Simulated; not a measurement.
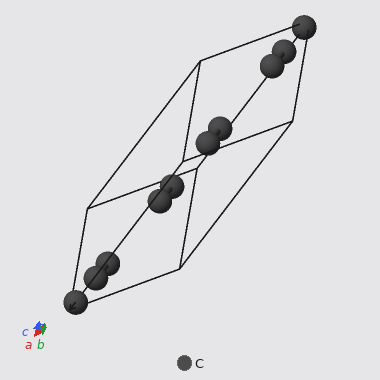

The system is C (R-3m, No. 166; 10 atoms in the cell); the picture shows the reference structure. The energy is mapped over the lattice constants a and c of the conventional cell. Coordinates scanned: (1) lattice constant a (and b); (2) lattice constant c. Nothing is relaxed (fractional coordinates fixed). The grid has 7 × 7 points. Points are written as (first, second). Energies are in meV/atom, from the lowest grid point. Level of theory: DFT PBE, scalar-relativistic, plane waves, PAW. Settings: cutoff 520 eV, k-mesh 12×12×12, gaussian smearing 0.05 eV, no spin polarisation.

Its coordinates:

```xyz
10
Lattice="1.2598 0.7273 10.3670 -1.2598 0.7273 10.3670 0.0000 -1.4547 10.3670" Properties=species:S:1:pos:R:3 pbc="T T T"
C     0.0000    0.0000    0.7721
C     0.0000    0.0000   30.3289
C     0.0000    0.0000    3.3801
C     0.0000    0.0000   27.7209
C     0.0000    0.0000    4.9254
C     0.0000    0.0000   26.1757
C     0.0000    0.0000   11.6585
C     0.0000    0.0000   19.4425
C     0.0000    0.0000   13.2279
C     0.0000    0.0000   17.8732
```

The input of one point:

```yaml
crystal:
  lattice:
    - [1.25978453, 0.7273369375, 10.3670139469]
    - [-1.25978453, 0.7273369375, 10.3670139469]
    - [0.0, -1.454673875, 10.3670139469]
  atoms:
    - { symbol: C, position: [0.0248257, 0.0248257, 0.0248257] }
    - { symbol: C, position: [0.9751743, 0.9751743, 0.9751743] }
    - { symbol: C, position: [0.108681065, 0.108681065, 0.108681065] }
    - { symbol: C, position: [0.891318935, 0.891318935, 0.891318935] }
    - { symbol: C, position: [0.1583663742, 0.1583663742, 0.1583663742] }
    - { symbol: C, position: [0.8416336258, 0.8416336258, 0.8416336258] }
    - { symbol: C, position: [0.3748589682, 0.3748589682, 0.3748589682] }
    - { symbol: C, position: [0.6251410318, 0.6251410318, 0.6251410318] }
    - { symbol: C, position: [0.4253192967, 0.4253192967, 0.4253192967] }
    - { symbol: C, position: [0.5746807033, 0.5746807033, 0.5746807033] }
basis:
  ecutwfc: 520.0
kpoints:
  mp_grid: { grid: [12, 12, 12] }
hamiltonian:
  xc: pbe
  pseudopotentials: { kind: paw, paw: { folder: soft_1 } }
scf:
  occupations: { method: gaussian, width: 0.05 }
output:
  forces: true
  stress: true
  eigenvalues: true
```

Range: lattice constant a (and b) from 2.444 to 2.595 Å; lattice constant c from 28.61 to 33.59 Å.

### What will the energy surface look like?

The lowest grid point is at (2.520 Å, 31.10 Å). No other kind of well shows on this grid. The highest grid point, (2.444 Å, 28.61 Å), lies 224 meV/atom above the lowest. Round the minimum the two coordinates are nearly uncoupled. The gap on the k-mesh is 4.5 eV at the lowest point and runs from 2.6 to 4.8 eV over the map.

```
lattice constant c ↓, lattice constant a (and b) →  2.444  2.469  2.494  2.520  2.545  2.570  2.595
                                             33.59    152    130    118    115    121    136    157
                                             32.76     93     70     58     55     60     74     95
                                             31.93     55     32     18     15     20     33     54
                                             31.10     43     19      5      0      4     17     37
                                             30.27     63     37     22     17     20     32     52
                                             29.44    120     93     77     71     74     85    104
                                             28.61    224    196    179    171    173    183    201
```

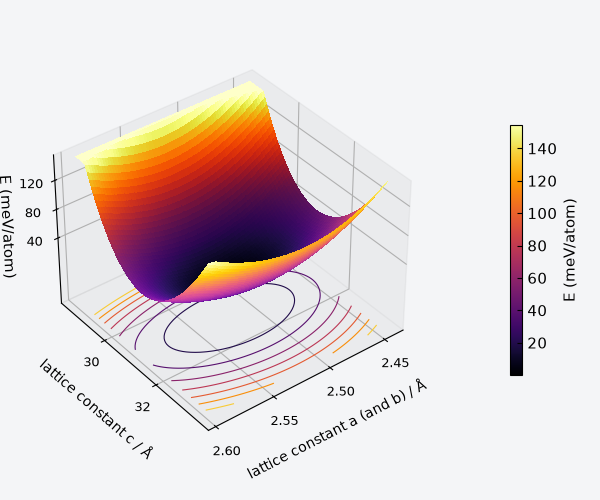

Drawn: a relief with its contours projected below, the highest walls cut off. Between grid points the surface is interpolated.

Each point was launched as `dft run input.yaml --threads 2 --pin off --max-ram 4096MiB --backend cpu --events-out ev --progress --plain --runs-dir out`. Time for the 49 points that were run: 20 min on 2 threads of Arm Neoverse N1, on a shared host.
